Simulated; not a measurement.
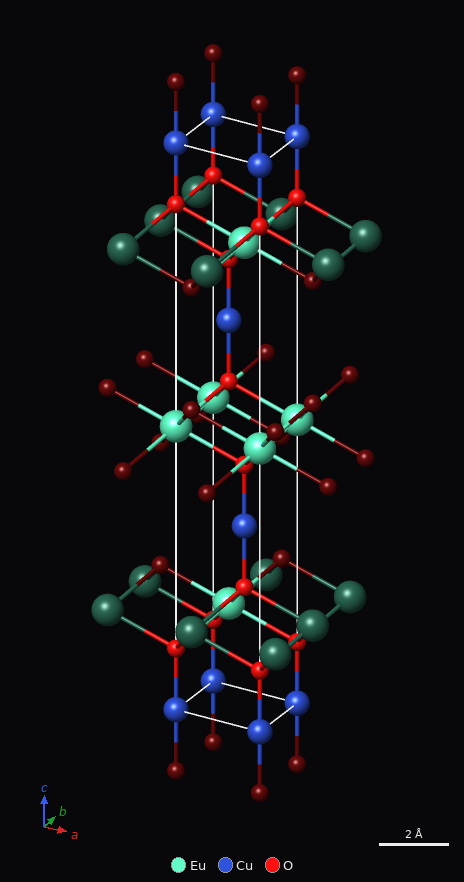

Ball-and-stick representation of a periodic structure, projected slightly off an axis. The frame is the conventional unit cell; atoms at its boundary are shown with their periodic copies. The bonded neighbours beyond the faces are included, in fainter colours.

The cell is given by a = 3.63 Å, b = 3.63 Å, c = 17.07 Å, α = 90.00°, β = 90.00°, γ = 120.00°.

### Find the formula by counting the atoms in the cell.

EuCuO2. The cell holds 3 Eu, 3 Cu, 6 O, counting shared atoms by their share.

### Give the crystal system and centring.

Rhombohedral (trigonal R) lattice; the crystal system is trigonal.

### Identify the space group.

R-3m (No. 166), with Eu on 3b, Cu on 3a and O on 6c.

### Give the prototype.

Delafossite (3R) type.

### How many neighbours does Eu have, and of what kind?

Each Eu has six O in a distorted octahedral arrangement at about 2.3 Å.

### In how many dimensions do the bonds extend?

The bonds build a three-dimensional framework.

The initial geometry was a structure as deposited in the Crystallography Open Database. Earlier steps of the study may have refined or changed the cell and positions. A calculation with the program used it as input.

At this level of theory the cell isn't at rest (stretched, at -6 GPa and force components up to 1.3 eV/Å), so its distances can differ from those at equilibrium, the more so the softer the solid.

The run behind this (4 atoms in its input) needed 3.5 min on 2 threads of Arm Neoverse V1, with a peak memory of 1.6 GiB. Launch command: `dft run input.yaml --threads 2 --pin off --max-ram 6144MiB --backend cpu --events-out ev --progress --plain --runs-dir out`. The host was shared with other jobs. The program was a development build.
